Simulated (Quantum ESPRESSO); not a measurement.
# Band-structure run, with input and output: AlN (part 1 of 2)

- system: AlN (P6₃mc, 4 atoms in the cell)
- method: Kohn-Sham DFT of a periodic cell, PBE, JTH 2.0 PBE, no spin polarisation (Quantum ESPRESSO 7.5)

The structure derives from an entry of the Crystallography Open Database.

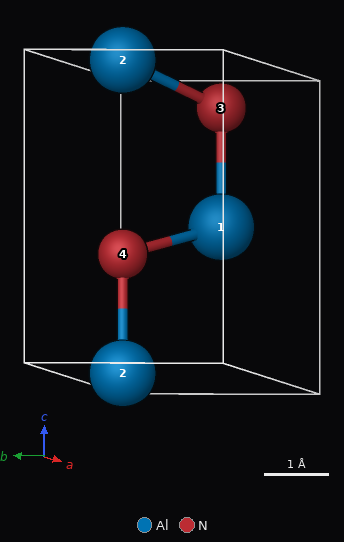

Fig. 1: The input geometry (ball-and-stick view of the cell of the calculation, seen at an oblique angle; atoms are numbered from 1 in the order of the input). An atom can appear more than once, as a periodic image. Near neighbours in the periodic cell (some may lie outside the picture): Al has 4 N at 1.89 Å; N has 4 Al at 1.89 Å.

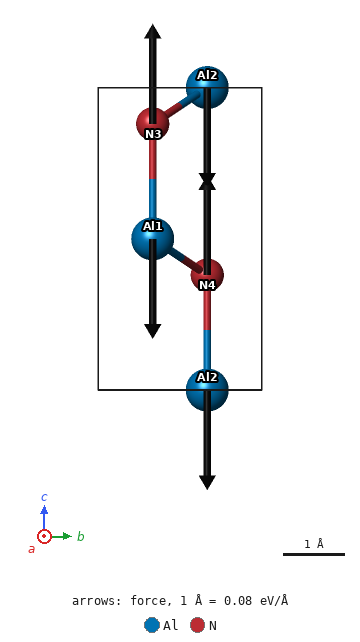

Fig. 2: Forces on the atoms as black arrows (ball-and-stick view of the cell of the calculation, along the a axis; atoms are numbered from 1 in the order of the input). The largest act on Al1, Al2 (0.13 eV/Å); N3, N4 (0.13 eV/Å). The geometry is not a stationary point of this energy.

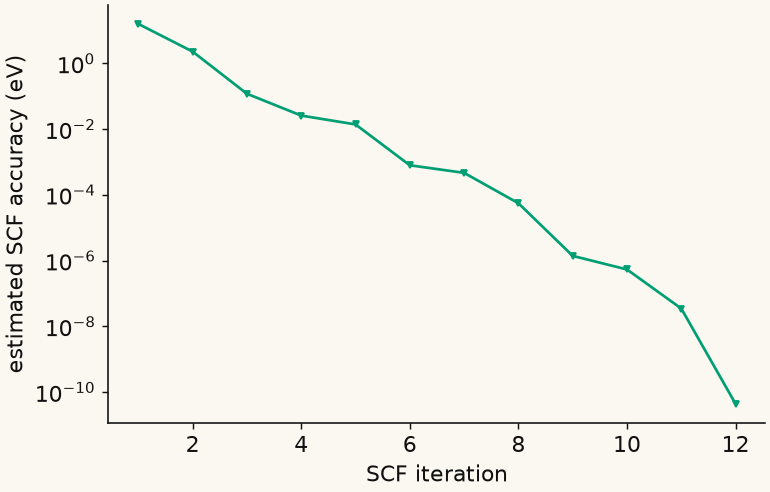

Fig. 3: Convergence of the self-consistent field: estimated SCF accuracy against the iteration. The field takes 12 iterations in all.

The input that produced these results follows, with the program's output.

Input:
```
&CONTROL
  calculation = 'scf'
  prefix = 'pwscf'
  outdir = './tmp'
  pseudo_dir = './pseudo'
  tprnfor = .true.
  tstress = .true.
  disk_io = 'low'
/
&SYSTEM
  ibrav = 0
  celldm(1) = 8
  nat = 4
  ntyp = 2
  ecutwfc = 50
  ecutrho = 300
  nbnd = 14
  occupations = 'smearing'
  smearing = 'fd'
  degauss = 0.00367493
/
&ELECTRONS
  conv_thr = 8d-10
  electron_maxstep = 120
  mixing_beta = 0.5
/
ATOMIC_SPECIES
Al    26.9815 Al.GGA_PBE-JTH.UPF
N     14.0070 N.GGA_PBE-JTH.UPF
CELL_PARAMETERS alat
  0.7353396782450   0.0000000000000   0.0000000000000
 -0.3676698391225   0.6368228417753   0.0000000000000
  0.0000000000000   0.0000000000000   1.1765907283451
ATOMIC_POSITIONS crystal
Al     0.6666666667    0.3333333333    0.5000000000
Al     0.3333333333    0.6666666667    0.0000000000
N      0.6666666667    0.3333333333    0.8800000000
N      0.3333333333    0.6666666667    0.3800000000
K_POINTS automatic
10 10 6 0 0 0
```

File pp_density.in:
```
&INPUTPP
  prefix = 'pwscf'
  outdir = './tmp'
  filplot = 'density.dat'
  plot_num = 0
/
&PLOT
  nfile = 1
  filepp(1) = 'density.dat'
  iflag = 3
  output_format = 6
  fileout = 'density.cube'
/
```

File pp_potential.in:
```
&INPUTPP
  prefix = 'pwscf'
  outdir = './tmp'
  filplot = 'potential.dat'
  plot_num = 11
/
&PLOT
  nfile = 1
  filepp(1) = 'potential.dat'
  iflag = 3
  output_format = 6
  fileout = 'potential.cube'
/
```

File bands.in:
```
&CONTROL
  calculation = 'bands'
  prefix = 'pwscf'
  outdir = './tmp'
  pseudo_dir = './pseudo'
  disk_io = 'low'
  verbosity = 'high'
/
&SYSTEM
  ibrav = 0
  celldm(1) = 8
  nat = 4
  ntyp = 2
  ecutwfc = 50
  ecutrho = 300
  nbnd = 14
  occupations = 'smearing'
  smearing = 'fd'
  degauss = 0.00367493
/
&ELECTRONS
  conv_thr = 1d-08
  electron_maxstep = 120
  mixing_beta = 0.5
  diago_full_acc = .true.
  startingwfc = 'random'
/
ATOMIC_SPECIES
Al    26.9815 Al.GGA_PBE-JTH.UPF
N     14.0070 N.GGA_PBE-JTH.UPF
CELL_PARAMETERS alat
  0.7353396782450   0.0000000000000   0.0000000000000
 -0.3676698391225   0.6368228417753   0.0000000000000
  0.0000000000000   0.0000000000000   1.1765907283451
ATOMIC_POSITIONS crystal
Al     0.6666666667    0.3333333333    0.5000000000
Al     0.3333333333    0.6666666667    0.0000000000
N      0.6666666667    0.3333333333    0.8800000000
N      0.3333333333    0.6666666667    0.3800000000
K_POINTS crystal
60
 0.0000000000  0.0000000000  0.0000000000 1
 0.0714285714  0.0000000000  0.0000000000 1
 0.1428571429  0.0000000000  0.0000000000 1
 0.2142857143  0.0000000000  0.0000000000 1
 0.2857142857  0.0000000000  0.0000000000 1
 0.3571428571  0.0000000000  0.0000000000 1
 0.4285714286  0.0000000000  0.0000000000 1
 0.5000000000  0.0000000000  0.0000000000 1
 0.4583333333  0.0833333333  0.0000000000 1
 0.4166666667  0.1666666667  0.0000000000 1
 0.3750000000  0.2500000000  0.0000000000 1
 0.3333333333  0.3333333333  0.0000000000 1
 0.2962962963  0.2962962963  0.0000000000 1
 0.2592592593  0.2592592593  0.0000000000 1
 0.2222222222  0.2222222222  0.0000000000 1
 0.1851851852  0.1851851852  0.0000000000 1
 0.1481481481  0.1481481481  0.0000000000 1
 0.1111111111  0.1111111111  0.0000000000 1
 0.0740740741  0.0740740741  0.0000000000 1
 0.0370370370  0.0370370370  0.0000000000 1
 0.0000000000  0.0000000000  0.0000000000 1
 0.0000000000  0.0000000000  0.1250000000 1
 0.0000000000  0.0000000000  0.2500000000 1
 0.0000000000  0.0000000000  0.3750000000 1
 0.0000000000  0.0000000000  0.5000000000 1
 0.0625000000  0.0000000000  0.5000000000 1
 0.1250000000  0.0000000000  0.5000000000 1
 0.1875000000  0.0000000000  0.5000000000 1
 0.2500000000  0.0000000000  0.5000000000 1
 0.3125000000  0.0000000000  0.5000000000 1
 0.3750000000  0.0000000000  0.5000000000 1
 0.4375000000  0.0000000000  0.5000000000 1
 0.5000000000  0.0000000000  0.5000000000 1
 0.4666666667  0.0666666667  0.5000000000 1
 0.4333333333  0.1333333333  0.5000000000 1
 0.4000000000  0.2000000000  0.5000000000 1
 0.3666666667  0.2666666667  0.5000000000 1
 0.3333333333  0.3333333333  0.5000000000 1
 0.3030303030  0.3030303030  0.5000000000 1
 0.2727272727  0.2727272727  0.5000000000 1
 0.2424242424  0.2424242424  0.5000000000 1
 0.2121212121  0.2121212121  0.5000000000 1
 0.1818181818  0.1818181818  0.5000000000 1
 0.1515151515  0.1515151515  0.5000000000 1
 0.1212121212  0.1212121212  0.5000000000 1
 0.0909090909  0.0909090909  0.5000000000 1
 0.0606060606  0.0606060606  0.5000000000 1
 0.0303030303  0.0303030303  0.5000000000 1
 0.0000000000  0.0000000000  0.5000000000 1
 0.5000000000  0.0000000000  0.5000000000 1
 0.5000000000  0.0000000000  0.4000000000 1
 0.5000000000  0.0000000000  0.3000000000 1
 0.5000000000  0.0000000000  0.2000000000 1
 0.5000000000  0.0000000000  0.1000000000 1
 0.5000000000  0.0000000000  0.0000000000 1
 0.3333333333  0.3333333333  0.0000000000 1
 0.3333333333  0.3333333333  0.1250000000 1
 0.3333333333  0.3333333333  0.2500000000 1
 0.3333333333  0.3333333333  0.3750000000 1
 0.3333333333  0.3333333333  0.5000000000 1
```

Run as:
```bash
OMP_NUM_THREADS=1 pw.x -in pw.in > pw.out
OMP_NUM_THREADS=1 pp.x -in pp_density.in > pp_density.out
OMP_NUM_THREADS=1 pp.x -in pp_potential.in > pp_potential.out
OMP_NUM_THREADS=1 pw.x -in bands.in > bands.out
```

What the program printed:
```
This program is part of the open-source Quantum ESPRESSO suite
     for quantum simulation of materials; please cite
         "P. Giannozzi et al., J. Phys.:Condens. Matter 21 395502 (2009);
         "P. Giannozzi et al., J. Phys.:Condens. Matter 29 465901 (2017);
         "P. Giannozzi et al., J. Chem. Phys. 152 154105 (2020);
          URL
     in publications or presentations arising from this work. More details at

     file Al.GGA_PBE-JTH.UPF: wavefunction(s)  3S 0S 3P 0P renormalized
     file N.GGA_PBE-JTH.UPF: wavefunction(s)  0S 0P renormalized
     Message from routine setup:
     using ibrav=0 with symmetry is DISCOURAGED, use correct ibrav instead

     G-vector sticks info
     --------------------
     sticks:   dense  smooth     PW     G-vecs:    dense   smooth      PW
     Sum         721     475    151                24771    13393    2297

     Using Slab Decomposition

     bravais-lattice index     =            0
     lattice parameter (alat)  =       8.0000  a.u.
     unit-cell volume          =     282.0993 (a.u.)^3
     number of atoms/cell      =            4
     number of atomic types    =            2
     number of electrons       =        16.00
     number of Kohn-Sham states=           14
     kinetic-energy cutoff     =      50.0000  Ry
     charge density cutoff     =     300.0000  Ry
     scf convergence threshold =      8.0E-10
     mixing beta               =       0.5000
     number of iterations used =            8  plain     mixing
     Exchange-correlation= SLA PW PBX PBC
                           (   1   4   3   4   0   0   0)

     celldm(1)=   8.000000  celldm(2)=   0.000000  celldm(3)=   0.000000
     celldm(4)=   0.000000  celldm(5)=   0.000000  celldm(6)=   0.000000

     crystal axes: (cart. coord. in units of alat)
               a(1) = (   0.735340   0.000000   0.000000 )
               a(2) = (  -0.367670   0.636823   0.000000 )
               a(3) = (   0.000000   0.000000   1.176591 )

     reciprocal axes: (cart. coord. in units 2 pi/alat)
               b(1) = (  1.359916  0.785148 -0.000000 )
               b(2) = (  0.000000  1.570295  0.000000 )
               b(3) = (  0.000000 -0.000000  0.849913 )

     PseudoPot. # 1 for Al read from file:
     Al.GGA_PBE-JTH.UPF
     Pseudo is Projector augmented-wave + core cor, Zval =  3.0
     Generated using ATOMPAW code
     Shape of augmentation charge: SINC**2
     Using radial grid of  982 points,  4 beta functions with:
                l(1) =   0
                l(2) =   0
                l(3) =   1
                l(4) =   1
     Q(r) pseudized with 0 coefficients

     PseudoPot. # 2 for N  read from file:
     N.GGA_PBE-JTH.UPF
     Pseudo is Projector augmented-wave + core cor, Zval =  5.0
     Generated using ATOMPAW code
     Shape of augmentation charge: SINC**2
     Using radial grid of  933 points,  4 beta functions with:
                l(1) =   0
                l(2) =   0
                l(3) =   1
                l(4) =   1
     Q(r) pseudized with 0 coefficients

     atomic species   valence    mass     pseudopotential
     Al                3.00    26.98150     Al( 1.00)
     N                 5.00    14.00700     N ( 1.00)

     12 Sym. Ops. (no inversion) found ( 6 have fractional translation)

   Cartesian axes

     site n.     atom                  positions (alat units)
         1        Al     tau(   1) = (   0.3676698   0.2122743   0.5882954  )
         2        Al     tau(   2) = (  -0.0000000   0.4245486   0.0000000  )
         3        N      tau(   3) = (   0.3676698   0.2122743   1.0353998  )
         4        N      tau(   4) = (  -0.0000000   0.4245486   0.4471045  )

     number of k points=    56  Fermi-Dirac smearing, width (Ry)=  0.0037
                       cart. coord. in units 2pi/alat
        k(    1) = (   0.0000000   0.0000000   0.0000000), wk =   0.0033333
        k(    2) = (   0.0000000   0.0000000   0.1416522), wk =   0.0066667
        k(    3) = (   0.0000000   0.0000000   0.2833044), wk =   0.0066667
        k(    4) = (   0.0000000   0.0000000  -0.4249566), wk =   0.0033333
        k(    5) = (   0.0000000   0.1570295   0.0000000), wk =   0.0200000
        k(    6) = (   0.0000000   0.1570295   0.1416522), wk =   0.0400000
        k(    7) = (   0.0000000   0.1570295   0.2833044), wk =   0.0400000
        k(    8) = (   0.0000000   0.1570295  -0.4249566), wk =   0.0200000
        k(    9) = (   0.0000000   0.3140591   0.0000000), wk =   0.0200000
        k(   10) = (   0.0000000   0.3140591   0.1416522), wk =   0.0400000
        k(   11) = (   0.0000000   0.3140591   0.2833044), wk =   0.0400000
        k(   12) = (   0.0000000   0.3140591  -0.4249566), wk =   0.0200000
        k(   13) = (   0.0000000   0.4710886   0.0000000), wk =   0.0200000
        k(   14) = (   0.0000000   0.4710886   0.1416522), wk =   0.0400000
        k(   15) = (   0.0000000   0.4710886   0.2833044), wk =   0.0400000
        k(   16) = (   0.0000000   0.4710886  -0.4249566), wk =   0.0200000
        k(   17) = (   0.0000000   0.6281182   0.0000000), wk =   0.0200000
        k(   18) = (   0.0000000   0.6281182   0.1416522), wk =   0.0400000
        k(   19) = (   0.0000000   0.6281182   0.2833044), wk =   0.0400000
        k(   20) = (   0.0000000   0.6281182  -0.4249566), wk =   0.0200000
        k(   21) = (   0.0000000  -0.7851477   0.0000000), wk =   0.0100000
        k(   22) = (   0.0000000  -0.7851477   0.1416522), wk =   0.0200000
        k(   23) = (   0.0000000  -0.7851477   0.2833044), wk =   0.0200000
        k(   24) = (   0.0000000  -0.7851477  -0.4249566), wk =   0.0100000
        k(   25) = (   0.1359916   0.2355443   0.0000000), wk =   0.0200000
        k(   26) = (   0.1359916   0.2355443   0.1416522), wk =   0.0400000
        k(   27) = (   0.1359916   0.2355443   0.2833044), wk =   0.0400000
        k(   28) = (   0.1359916   0.2355443  -0.4249566), wk =   0.0200000
        k(   29) = (   0.1359916   0.3925739   0.0000000), wk =   0.0400000
        k(   30) = (   0.1359916   0.3925739   0.1416522), wk =   0.0800000
        k(   31) = (   0.1359916   0.3925739   0.2833044), wk =   0.0800000
        k(   32) = (   0.1359916   0.3925739  -0.4249566), wk =   0.0400000
        k(   33) = (   0.1359916   0.5496034   0.0000000), wk =   0.0400000
        k(   34) = (   0.1359916   0.5496034   0.1416522), wk =   0.0800000
        k(   35) = (   0.1359916   0.5496034   0.2833044), wk =   0.0800000
        k(   36) = (   0.1359916   0.5496034  -0.4249566), wk =   0.0400000
        k(   37) = (   0.1359916   0.7066329   0.0000000), wk =   0.0400000
        k(   38) = (   0.1359916   0.7066329   0.1416522), wk =   0.0800000
        k(   39) = (   0.1359916   0.7066329   0.2833044), wk =   0.0800000
        k(   40) = (   0.1359916   0.7066329  -0.4249566), wk =   0.0400000
        k(   41) = (   0.2719831   0.4710886   0.0000000), wk =   0.0200000
        k(   42) = (   0.2719831   0.4710886   0.1416522), wk =   0.0400000
        k(   43) = (   0.2719831   0.4710886   0.2833044), wk =   0.0400000
        k(   44) = (   0.2719831   0.4710886  -0.4249566), wk =   0.0200000
        k(   45) = (   0.2719831   0.6281182   0.0000000), wk =   0.0400000
        k(   46) = (   0.2719831   0.6281182   0.1416522), wk =   0.0800000
        k(   47) = (   0.2719831   0.6281182   0.2833044), wk =   0.0800000
        k(   48) = (   0.2719831   0.6281182  -0.4249566), wk =   0.0400000
        k(   49) = (   0.2719831   0.7851477   0.0000000), wk =   0.0200000
        k(   50) = (   0.2719831   0.7851477   0.1416522), wk =   0.0400000
        k(   51) = (   0.2719831   0.7851477   0.2833044), wk =   0.0400000
        k(   52) = (   0.2719831   0.7851477  -0.4249566), wk =   0.0200000
        k(   53) = (   0.4079747   0.7066329   0.0000000), wk =   0.0200000
        k(   54) = (   0.4079747   0.7066329   0.1416522), wk =   0.0400000
        k(   55) = (   0.4079747   0.7066329   0.2833044), wk =   0.0400000
        k(   56) = (   0.4079747   0.7066329  -0.4249566), wk =   0.0200000

     Dense  grid:    24771 G-vectors     FFT dimensions: (  36,  36,  54)

     Smooth grid:    13393 G-vectors     FFT dimensions: (  27,  27,  48)

     Check: negative core charge=   -0.000029

     Initial potential from superposition of free atoms

     starting charge      15.9954, renormalised to      16.0000

     negative rho (up, down):  7.169E-04 0.000E+00
     Starting wfcs are   32 randomized atomic wfcs

     Self-consistent Calculation

     iteration #  1     ecut=    50.00 Ry     beta= 0.50
     Davidson diagonalization with overlap
     ethr =  1.00E-02,  avg # of iterations =  3.6

     negative rho (up, down):  4.223E-04 0.000E+00

     total energy              =    -135.50474611 Ry
     estimated scf accuracy    <       1.19092175 Ry

     iteration #  2     ecut=    50.00 Ry     beta= 0.50
     Davidson diagonalization with overlap
     ethr =  7.44E-03,  avg # of iterations =  2.0

     negative rho (up, down):  4.697E-04 0.000E+00

     total energy              =    -135.83653673 Ry
     estimated scf accuracy    <       0.16593571 Ry

     iteration #  3     ecut=    50.00 Ry     beta= 0.50
     Davidson diagonalization with overlap
     ethr =  1.04E-03,  avg # of iterations =  2.0

     negative rho (up, down):  4.692E-04 0.000E+00

     total energy              =    -135.85302438 Ry
     estimated scf accuracy    <       0.00871738 Ry

     iteration #  4     ecut=    50.00 Ry     beta= 0.50
     Davidson diagonalization with overlap
     ethr =  5.45E-05,  avg # of iterations =  3.8

     negative rho (up, down):  4.564E-04 0.000E+00

     total energy              =    -135.85439012 Ry
     estimated scf accuracy    <       0.00190989 Ry

     iteration #  5     ecut=    50.00 Ry     beta= 0.50
     Davidson diagonalization with overlap
     ethr =  1.19E-05,  avg # of iterations =  2.5

     negative rho (up, down):  3.417E-04 0.000E+00

     total energy              =    -135.85404507 Ry
     estimated scf accuracy    <       0.00101024 Ry

     iteration #  6     ecut=    50.00 Ry     beta= 0.50
     Davidson diagonalization with overlap
     ethr =  6.31E-06,  avg # of iterations =  2.3

     negative rho (up, down):  3.459E-04 0.000E+00

     total energy              =    -135.85433171 Ry
     estimated scf accuracy    <       0.00005891 Ry

     iteration #  7     ecut=    50.00 Ry     beta= 0.50
     Davidson diagonalization with overlap
     ethr =  3.68E-07,  avg # of iterations =  1.3

     negative rho (up, down):  3.546E-04 0.000E+00

     total energy              =    -135.85432116 Ry
     estimated scf accuracy    <       0.00003431 Ry

     iteration #  8     ecut=    50.00 Ry     beta= 0.50
     Davidson diagonalization with overlap
     ethr =  2.14E-07,  avg # of iterations =  1.2

     negative rho (up, down):  3.586E-04 0.000E+00

     total energy              =    -135.85432235 Ry
     estimated scf accuracy    <       0.00000410 Ry
```

A run of the PBE band structure behind this (4 atoms in its input) took 49 s (wall time) on one thread of Arm Neoverse V1. The host was shared with other jobs, which can slow a run.
